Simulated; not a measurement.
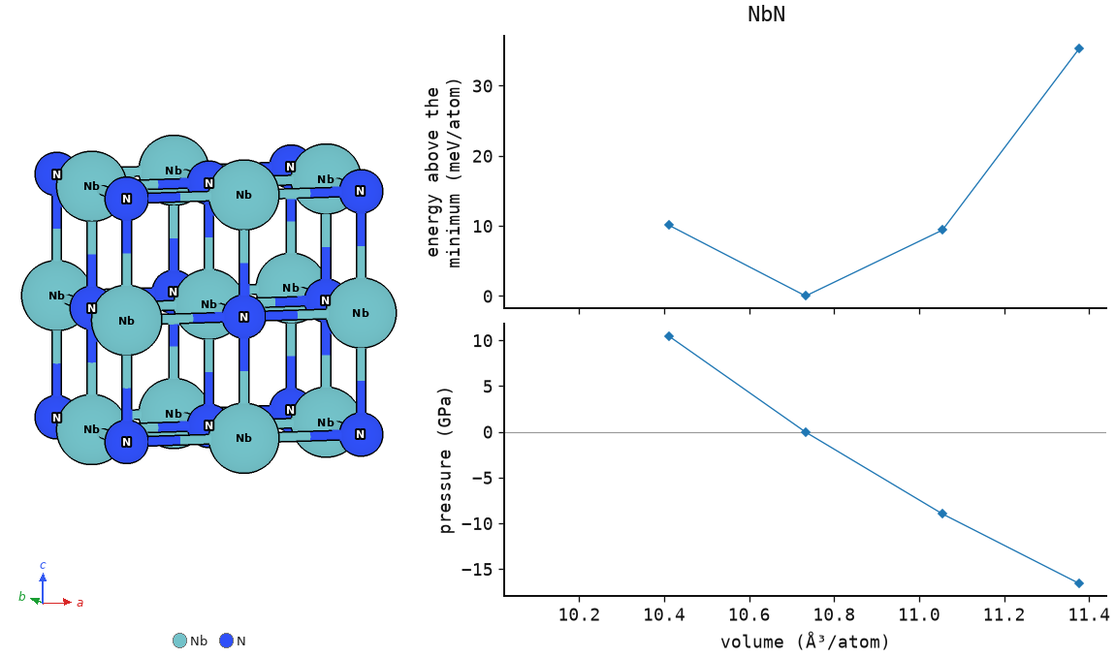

The plot gives the computed energy above the minimum and pressure against volume for NbN, space group Fm-3m (No. 225). The conventional cell is drawn beside the plot.

Cell as given: a = 3.120 Å, b = 3.120 Å, c = 3.120 Å, α = 60.00°, β = 60.00°, γ = 60.00°; 2 atoms.

How it was computed, with an electronic-structure code: third-order Birch-Murnaghan fit to density functional energies at scaled volumes of the given relaxed cell, shape and atoms relaxed at each volume (as far as symmetry leaves them free); energies count from the fitted minimum; plane waves with PAW datasets, Γ-centred k mesh. Level: r2SCAN, no spin polarisation.

| setting | value |
| --- | --- |
| wave cutoff | 500 eV |
| k mesh | 16×16×16 |
| occupations | Gaussian |
| smearing width | 0.1 eV |

The point at volume 10.089 Å³/atom is left out of the plot. What does the calculation give there?

| volume (Å³/atom) | energy above the minimum (meV/atom) | pressure (GPa) |
| --- | --- | --- |
| 10.089 | 43.2 | 22.80 |

Wall-clock times with 2 atoms in the input, where recorded: r2SCAN single point (4 runs), 4.4 to 5.5 s each; r2SCAN cell relaxation, 17 s. They ran on one thread of AMD EPYC 7R43 (Zen 3). Each time covers all that its run computed. The hosts were shared, and the program was a development build.
